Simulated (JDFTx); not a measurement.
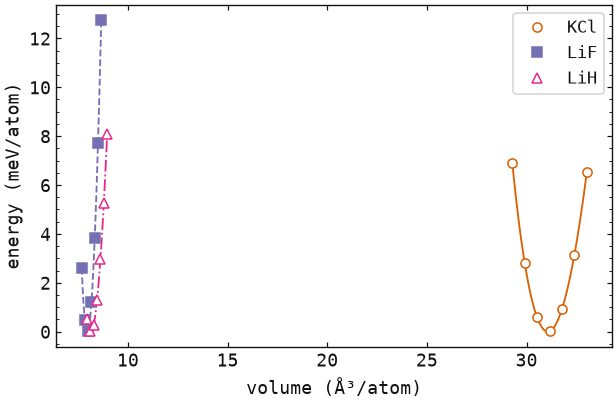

The plot gives the computed energy against volume, with one curve for each compound, for KCl, LiF and LiH (all in space group Fm-3m (No. 225)).

Calculation (JDFTx 1.7.0 (patched build)): plane-wave DFT, no spin polarisation; energies at scaled volumes of the given cell, shape and fractions fixed, counted from the fit's minimum, third-order Birch-Murnaghan fit. Level: r2SCAN.

- occupations: Fermi–Dirac
- smearing width: 0.05 eV
- potentials: SG15 PBE 1.2

Settings that differ: KCl: density cutoff 8710 eV, wave cutoff 1090 eV, k mesh 7×7×7; LiF: density cutoff 10900 eV, wave cutoff 1360 eV, k mesh 11×11×11; LiH: density cutoff 8710 eV, wave cutoff 1090 eV, k mesh 11×11×11.

Give the values behind the plot as a table.

KCl:
```csv
volume (Å³/atom),energy (meV/atom)
29.28,6.90
29.90,2.80
30.53,0.58
31.15,0.01
31.77,0.93
32.40,3.15
33.02,6.53
```

LiF:
```csv
volume (Å³/atom),energy (meV/atom)
7.6790,2.60
7.8424,0.48
8.0058,0.03
8.1692,1.23
8.3326,3.85
8.4959,7.73
8.6593,12.75
```

LiH:
```csv
volume (Å³/atom),energy (meV/atom)
7.9422,0.52
8.1112,0.01
8.2802,0.29
8.4492,1.30
8.6181,2.97
8.7871,5.25
8.9561,8.08
```

Limits of the calculation: metagga forces on grid.
